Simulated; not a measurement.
## Run report: Al$_{2}$Ru, single-point calculation (part 2 of 2)

Continued. System: Al$_{2}$Ru (slab, 21 atoms in the cell). Method: DFT PBE, scalar-relativistic, plane waves, PAW, no spin polarisation; cutoff 420 eV, 9×9×1 k-mesh, Gaussian smearing of 0.05 eV. The structure derives from a Materials Project entry. It belongs to a series of runs on one base structure; here: (0 0 1) slab cut from the bulk.

Geometry of the input (Å; fractional positions):
```
4.6716  0.0000  0.0000
-2.2688  4.0837  0.0000
0.0000  0.0000  28.2531
Al 0.1710  0.3290  0.2655
Al 0.8290  0.6710  0.2655
Ru 0.5000  0.0000  0.2655
Al 0.3290  0.6710  0.3436
Al 0.6710  0.3290  0.3436
Ru 0.0000  0.0000  0.3436
Al 0.6710  0.8290  0.4218
Al 0.3290  0.1710  0.4218
Ru -0.0000  0.5000  0.4218
Al 0.8290  0.1710  0.5000
Al 0.1710  0.8290  0.5000
Ru 0.5000  0.5000  0.5000
Al 0.1710  0.3290  0.5782
Al 0.8290  0.6710  0.5782
Ru 0.5000  0.0000  0.5782
Al 0.3290  0.6710  0.6564
Al 0.6710  0.3290  0.6564
Ru 0.0000  0.0000  0.6564
Al 0.6710  0.8290  0.7345
Al 0.3290  0.1710  0.7345
Ru -0.0000  0.5000  0.7345
```

Output, continued:
```
--- Forces (eV/Å), atoms counted from 1 ---
  atom   1  Al    -0.23036414    -0.10349098    -0.62955061
  atom   2  Al     0.23036414     0.10349098    -0.62955061
  atom   3  Ru     0.00000000     0.00000000     1.24031931
  atom   4  Al    -0.00449793     0.07767539    -0.22826621
  atom   5  Al     0.00449793    -0.07767539    -0.22826621
  atom   6  Ru     0.00000000     0.00000000     0.40146556
  atom   7  Al     0.03067243     0.01709019    -0.01652692
  atom   8  Al    -0.03067243    -0.01709019    -0.01652692
  atom   9  Ru     0.00000000     0.00000000     0.09855663
  atom  10  Al    -0.00712891     0.00421275    -0.00000945
  atom  11  Al     0.00712891    -0.00421275    -0.00000945
  atom  12  Ru     0.00000000     0.00000000    -0.00001835
  atom  13  Al    -0.00005757    -0.03510701     0.01653495
  atom  14  Al     0.00005757     0.03510701     0.01653495
  atom  15  Ru     0.00000000     0.00000000    -0.09854844
  atom  16  Al    -0.07008695    -0.03380590     0.22827332
  atom  17  Al     0.07008695     0.03380590     0.22827332
  atom  18  Ru     0.00000000     0.00000000    -0.40145271
  atom  19  Al    -0.02140833     0.25163470     0.62954481
  atom  20  Al     0.02140833    -0.25163470     0.62954481
  atom  21  Ru     0.00000000     0.00000000    -1.24032081
  max |Σ_I F_I| component: 9.59e-7 eV/Å
--- Stress (GPa, compression-positive) ---
       -2.260921      -0.142204       0.000000
       -0.142204      -2.418931       0.000000
        0.000000       0.000000       0.132893
  P = ⅓ Tr σ = -1.5157 GPa (-15.157 kbar)
--- Band table (eV; the first three rows and the last of 41) ---
  k-point 0: bands = ["-66.8318", "-66.8072", "-66.8065", "-66.7653", "-66.7653", "-66.4852", "-66.4852", "-36.9451", "-36.9058", "-36.8892", "-36.8667", "-36.8474", "-36.8467", "-36.8451", "-36.8288", "-36.8209", "-36.8082", "-36.8018", "-36.7852", "-36.7851", "-36.7666", "-36.7665", "-36.5520", "-36.5520", "-36.5276", "-36.5276", "-36.4755", "-36.4755", "-5.0111", "-4.5526", "-3.8492", "-2.9631", "-1.9740", "-1.0226", "-0.4602", "0.7705", "0.7940", "0.8921", "0.9251", "1.2554", "1.3146", "1.7491", "1.8055", "1.9309", "2.0500", "2.2346", "2.2384", "2.2445", "2.3362", "2.4405", "2.4458", "2.5747", "2.8085", "2.8224", "2.8438", "2.9020", "2.9088", "3.1186", "3.1715", "3.1749", "3.3189", "3.3196", "3.6036", "3.6996", "3.9696", "3.9723", "4.1389", "4.3102", "4.3724", "4.5851", "4.6184", "4.6958", "4.7088", "4.8254", "5.3531", "5.9385", "6.0689", "6.3757", "6.4825", "7.5742", "7.5830", "7.7500", "7.8214", "7.8224", "8.0455", "8.0845", "8.2209", "8.2925", "8.3537", "8.4345", "8.5645", "8.6550", "8.6628", "8.9025", "9.0027", "9.1040", "9.2197", "9.2380"]
  k-point 1: bands = ["-66.8318", "-66.8071", "-66.8066", "-66.7653", "-66.7653", "-66.4852", "-66.4852", "-36.9448", "-36.9064", "-36.8909", "-36.8654", "-36.8516", "-36.8456", "-36.8438", "-36.8270", "-36.8196", "-36.8084", "-36.8022", "-36.7855", "-36.7853", "-36.7669", "-36.7666", "-36.5520", "-36.5519", "-36.5277", "-36.5276", "-36.4757", "-36.4756", "-4.8939", "-4.4380", "-3.7395", "-2.8616", "-1.8863", "-0.9502", "-0.3932", "0.4610", "0.6311", "0.8082", "0.8373", "1.0763", "1.2030", "1.4609", "1.7000", "1.7336", "1.8575", "2.1594", "2.2164", "2.2954", "2.4616", "2.5136", "2.5846", "2.6718", "2.7930", "2.8335", "2.8934", "2.9449", "3.1131", "3.1742", "3.2557", "3.3199", "3.3802", "3.4857", "3.6127", "3.7965", "3.9052", "3.9644", "4.1647", "4.2993", "4.3589", "4.4343", "4.5664", "4.6329", "4.6810", "4.7476", "5.0154", "5.6466", "5.7962", "6.0129", "6.1523", "7.0826", "7.2276", "7.6501", "7.6950", "7.7850", "7.9442", "7.9800", "8.1912", "8.2021", "8.2945", "8.4994", "8.6525", "8.7161", "8.8092", "8.8890", "8.9798", "9.1216", "9.2873", "9.4263"]
  k-point 2: bands = ["-66.8317", "-66.8071", "-66.8066", "-66.7653", "-66.7652", "-66.4852", "-66.4851", "-36.9441", "-36.9085", "-36.8936", "-36.8649", "-36.8555", "-36.8460", "-36.8404", "-36.8256", "-36.8150", "-36.8089", "-36.8030", "-36.7866", "-36.7858", "-36.7679", "-36.7668", "-36.5520", "-36.5514", "-36.5281", "-36.5277", "-36.4760", "-36.4756", "-4.5475", "-4.1000", "-3.4174", "-2.5689", "-1.6491", "-0.7837", "-0.2818", "-0.2360", "-0.0398", "0.2650", "0.7869", "0.8265", "1.1433", "1.3103", "1.4521", "1.5778", "1.6914", "2.0649", "2.1055", "2.2897", "2.3715", "2.4495", "2.6210", "2.7276", "2.9048", "2.9233", "3.0206", "3.0577", "3.1817", "3.2872", "3.3565", "3.4846", "3.5573", "3.6507", "3.7270", "3.7920", "3.9170", "3.9435", "4.0355", "4.2072", "4.2919", "4.3192", "4.3922", "4.4318", "4.5659", "4.6217", "4.6888", "5.2656", "5.3261", "5.4210", "5.6806", "6.5850", "6.8447", "7.0937", "7.2213", "7.2918", "7.5026", "7.7861", "7.8602", "8.0625", "8.2497", "8.4302", "8.8745", "8.9814", "9.0460", "9.3133", "9.3670", "9.3866", "9.5500", "9.6561"]
  k-point 40: bands = ["-66.8315", "-66.8072", "-66.8066", "-66.7654", "-66.7652", "-66.4852", "-66.4851", "-36.9422", "-36.9142", "-36.8973", "-36.8693", "-36.8556", "-36.8489", "-36.8319", "-36.8235", "-36.8108", "-36.8072", "-36.8025", "-36.7903", "-36.7871", "-36.7695", "-36.7673", "-36.5518", "-36.5505", "-36.5287", "-36.5279", "-36.4765", "-36.4758", "-3.5534", "-3.1351", "-2.5371", "-1.9514", "-1.5785", "-1.3800", "-1.0643", "-0.8507", "-0.5517", "-0.2906", "0.2787", "0.6933", "1.0356", "1.0547", "1.4471", "1.5684", "1.6690", "1.7475", "2.0155", "2.0425", "2.1922", "2.3008", "2.5714", "2.7750", "2.8497", "2.9186", "3.0607", "3.1240", "3.1422", "3.1907", "3.2601", "3.2985", "3.3904", "3.4756", "3.5373", "3.6497", "3.7144", "3.7536", "3.8112", "3.9129", "3.9517", "4.4368", "4.4591", "4.4890", "4.5120", "4.5964", "4.6883", "4.7506", "4.9367", "5.4990", "5.5424", "6.2916", "6.3730", "6.5025", "6.6812", "6.7960", "7.3068", "7.5158", "7.7181", "7.7832", "8.2640", "8.4628", "8.8379", "9.1842", "9.2226", "9.4732", "9.5532", "9.6989", "10.0520", "10.2716"]
```

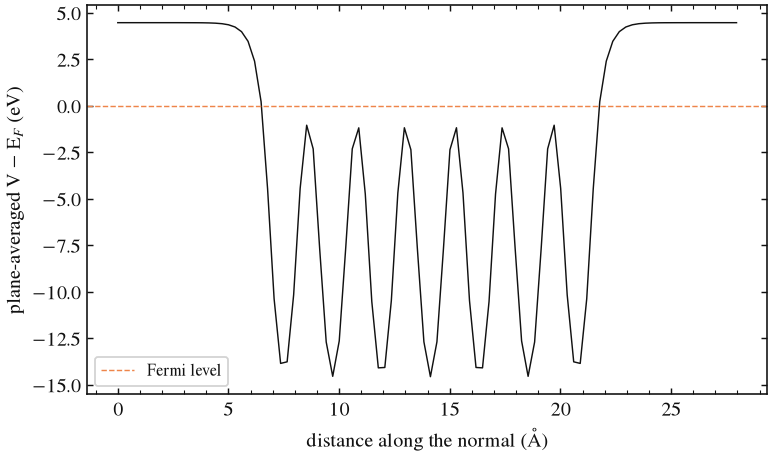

**Figure 1.** Plane average of the electrostatic potential energy of an electron across the cell, from the Fermi level. The vacuum level lies 4.46 eV above the Fermi level.

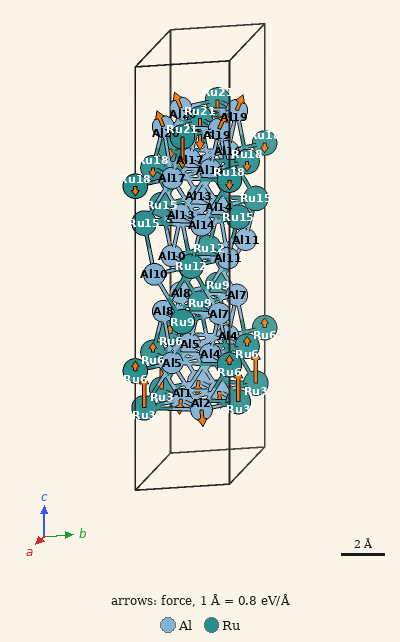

**Figure 2.** Forces on the atoms as orange arrows (ball-and-stick view of the 2 × 1 repeat of the cell, with the vacuum cut short, seen slightly off an axis; atoms are numbered from 1 in the order of the input); the smallest are left out. The largest act on Ru3, Ru21 (1.24 eV/Å); Al1, Al2, Al19, Al20 (0.68 eV/Å); Ru6, Ru18 (0.40 eV/Å). The geometry is not a stationary point of this energy.

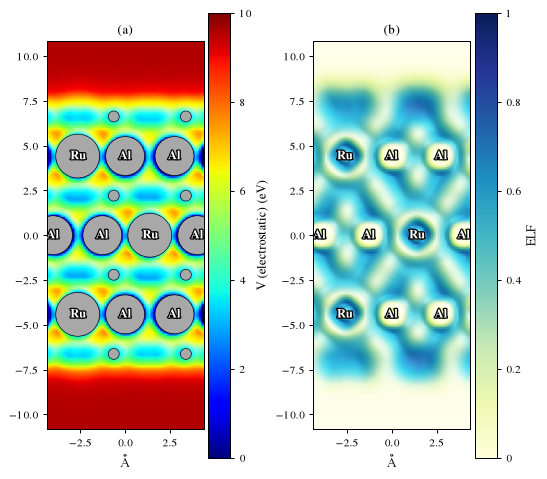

**Figure 3.** (a) electrostatic potential energy of an electron; (b) electron localisation function on the (110) plane of the calculation cell, a cut from vacuum to vacuum. Grey discs, where drawn, cover atomic cores. Atoms in the plane: Al and Ru. Al–Ru (2.65 Å): the ELF is about 0.40 at the midpoint; no shared electron pair. Al–Al (2.75 Å): the ELF is about 0.50 at the midpoint (no shared electron pair). The strong features right at Ru lie inside the PAW spheres (semicore, d or f shells) and say nothing about bonding. The plotted fields are those of the smooth pseudo-waves, so they aren't physical inside the PAW spheres.

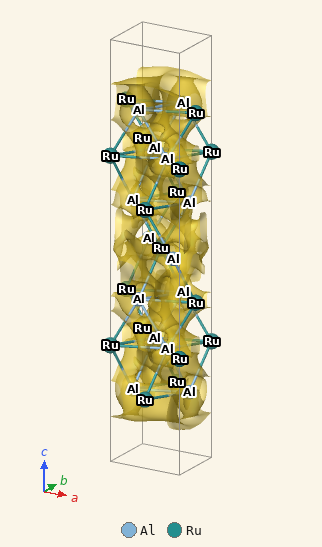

**Figure 4.** Isosurface of the electron localisation function at 0.5 (yellow), seen slightly off an axis. Core shells and regions of very low density are left out. Sticks mark near contacts. The ELF exceeds this value in sheets that run through the cell in two directions, counted in one cell of 21 atoms. Profiles from the grid: Al–Ru (2.59 Å): the ELF is about 0.40 at the midpoint (no localised pair between them). Al–Al (2.61 Å): the ELF peaks at about 0.65 between the atoms.

Key numbers:

```tsv
quantity	value
outcome	converged
electrons treated	154
free energy	−48685.6833 eV
work function, top face	4.46 eV
work function, bottom face	4.46 eV
Fermi energy	5.407 eV
gap on the k-point mesh	none (metallic)
work function (upper face)	4.46 eV
largest force (length of the vector)	1.240 eV/Å
hardware	2 threads of AMD EPYC (Zen 3), 189 GiB of memory available, shared host
wall time	8.8 min (CPU time 14 min)
peak memory	1.8 GiB
```

Notes:

The program warns: the exchange-correlation potential is rough where the density is thin.
